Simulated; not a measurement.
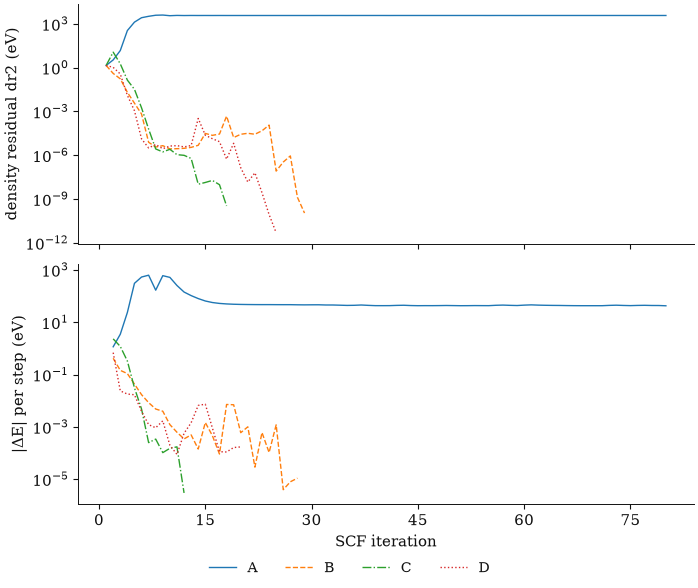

Convergence of one system under several settings.
- system: SrVO$_{3}$ (Pm-3m, 5 atoms in the cell)
- method: unnamed code, DFT, r2SCAN, PAW, plane waves, scalar-relativistic; cutoff 500 eV, 6×6×6 k-mesh, Fermi–Dirac smearing of 0.03 eV, collinear spins
Iteration limit: 80.

A: linear mixing, beta 0.7, no preconditioner
B: Broyden, beta 0.3, history 4, no preconditioner
C: Anderson, beta 1.0, history 4, no preconditioner
D: Broyden, beta 0.5, preconditioner resta (dropped by the program for a metal)

Question: How did each run end?

Answer: Run C converged in 18 iterations. Run D converged in 25 iterations. Run B converged in 29 iterations. Run A stopped unconverged after 80 (the residual grew by about 3 orders of magnitude and ended in a two-step oscillation).

Question: Which is quickest by iteration count?

Answer: Run C (Anderson, beta 1.0, history 4, no preconditioner), with 18 against 25 for the next.

The converged runs agree in energy within 1 meV per atom.

Cost: 4 timed runs behind this (inputs of 5 atoms; 1 unconverged or failed) lasted 7.6 s to 1.8 min of wall time each, on 2 threads of Intel Xeon Platinum 8375C (Ice Lake). The hosts were shared with other jobs. The program was a development build.
